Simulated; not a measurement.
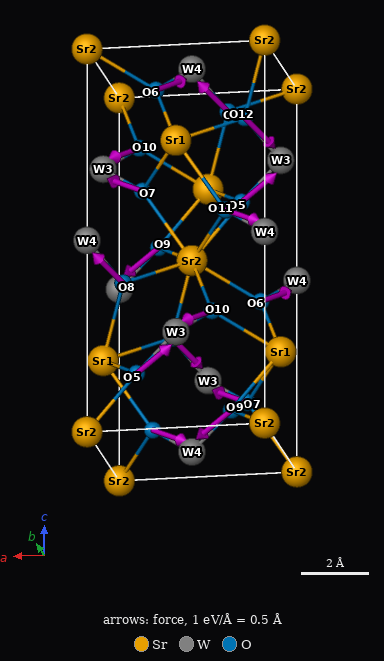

Starting geometry of solid SrWO₄ (set up in I4_1/a) with the computed forces as purple arrows. Style: ball-and-stick. Shown: the conventional cell (2 times the calculation's cell), from a free direction. Lengths and directions refer to the drawn axes.

The calculation used an electronic-structure code, DFT, PBE, plane-wave PAW, default files, scalar-relativistic. Settings: plane-wave cutoff 420 eV; k-point mesh 5 × 5 × 5; occupations fermi dirac; smearing width 0.02 eV; no spin polarisation; atoms relaxed in a fixed cell; force threshold 0.02 eV/Å; at most 60 steps.

### What follows when this structure is relaxed?

It isn't relaxed: the largest force vector, on O atoms, is 3.13 eV/Å. The final displacements follow the starting forces only in part (cosine between the two patterns 0.85). The largest moves, 0.10 Å, are those of 8 atoms (O5, O6, O7, O8 and others). O6 goes along [−1 −1 0]. Sr and W stay in place. The cell stays as it was. Near-neighbour distances that change, for instance: Sr1–O10 2.490 → 2.584 Å, W3–O10 1.872 → 1.794 Å, Sr1–O11 2.548 → 2.557 Å. Among the angles between lasting bonds that change: Sr1–O11–W4 129.8° → 133.8°, O5–W3–O7 116.4° → 112.9°, Sr1–O11–Sr2 105.6° → 102.6°. The space group stays I4_1/a (No. 88). After 3 accepted moves (4 points after the start) the energy has fallen by 1.114 eV per cell of the calculation. Largest force component: 2.4 eV/Å at the start, 0.01 eV/Å at the end. 1 step only repeated the SCF at the same geometry.

The run behind this (12 atoms in its input) took 51 s of wall time on one thread of Arm Neoverse V2. Launch command: `dft run input.yaml --threads 1 --pin off --max-ram 2560MiB --backend cpu --events-out ev --progress --plain --runs-dir out`. The host was shared with other jobs. The program was a development build.
